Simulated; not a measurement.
ZrSiO₄

The calculation's input:

```
crystal:
  lattice:
    - [-3.4859116352, 3.4859116352, 2.6294231465]
    - [3.4859116352, -3.4859116352, 2.6294231465]
    - [3.4859116352, 3.4859116352, -2.6294231465]
  atoms:
    - { symbol: Zr, position: [0.75, 0.25, 0.5] }
    - { symbol: Zr, position: [0.0, 0.0, 0.0] }
    - { symbol: Si, position: [0.25, 0.75, 0.5] }
    - { symbol: Si, position: [0.5, 0.5, 0.0] }
    - { symbol: O, position: [0.1344835507, 0.319091644, 0.8153919067] }
    - { symbol: O, position: [0.069091644, 0.7536997373, 0.6846080933] }
    - { symbol: O, position: [0.5036997373, 0.319091644, 0.1846080933] }
    - { symbol: O, position: [0.069091644, 0.3844835507, 0.3153919067] }
    - { symbol: O, position: [0.6155164493, 0.930908356, 0.6846080933] }
    - { symbol: O, position: [0.680908356, 0.8655164493, 0.1846080933] }
    - { symbol: O, position: [0.2463002627, 0.930908356, 0.3153919067] }
    - { symbol: O, position: [0.680908356, 0.4963002627, 0.8153919067] }
basis:
  ecutwfc: 520.0
kpoints:
  mp_grid: { grid: [6, 6, 6] }
hamiltonian:
  xc: lda
  pseudopotentials: { kind: paw, paw: { folder: soft_1 } }
scf:
  occupations: { method: gaussian, width: 0.05 }
output:
  forces: true
  stress: true
  eigenvalues: true
  write_density: true
  write_potential: true
  elf: true
  volumetric_format: npy
```

Launched as:

```sh
dft run input.yaml --threads 4 --pin off --max-ram 8192MiB --backend cpu --events-out ev --progress --plain --runs-dir out
```

Below, planes, directions and counts refer to the conventional cell (a = 6.97 Å, b = 6.97 Å, c = 5.26 Å, α = 90.00°, β = 90.00°, γ = 90.00°).

Space group I4₁/amd; a point of a scan over the structure, not its minimum; not relaxed (largest force 0.6 eV/Å); computed pressure about 10 GPa in this cell; PAW files of the earlier set (soft_1).

Theory: DFT LDA, scalar-relativistic, plane waves, PAW.

### What can the converged valence pseudo-density and electron localisation function tell about the bonding?

Si–O (1.60 Å): ρ is about 1.3 e/Å³ halfway; the ELF peaks at about 0.85 between the atoms: a polar covalent bond.
Zr–O (2.11 Å): the density is about 0.67 e/Å³ at the midpoint; the ELF peaks at about 0.80 in the valence shell of O, 0.6 Å from its nucleus, and drops to about 0.25 between the two atoms; no localised pair shows between them.
Zr–O (2.23 Å): the density is about 0.47 e/Å³ at the midpoint; the ELF peaks at about 0.85 in the valence shell of O, 0.6 Å from its nucleus, and drops to about 0.15 between the two atoms: no localised pair shows between them.

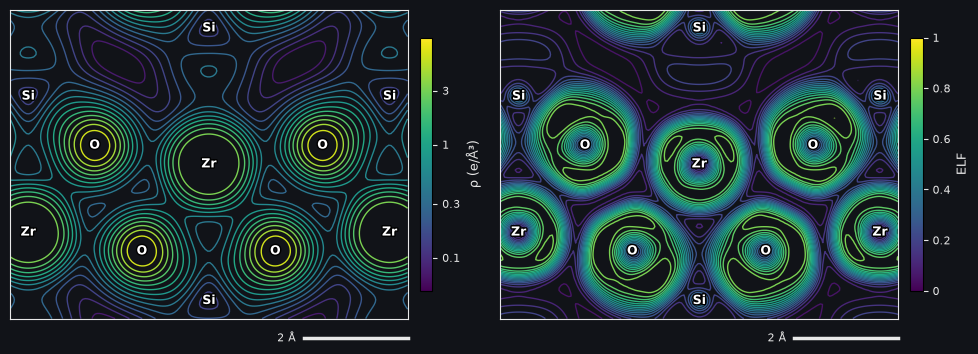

Computed valence pseudo-density and electron localisation function on the (100) plane of the conventional cell, in this order. 

Time and hardware: the LDA single point behind this (12 atoms in its input) took 4.9 s of wall time on 4 threads of Arm Neoverse V2, with a peak memory of 0.62 GiB. The host was shared with other jobs. The program was a development build.
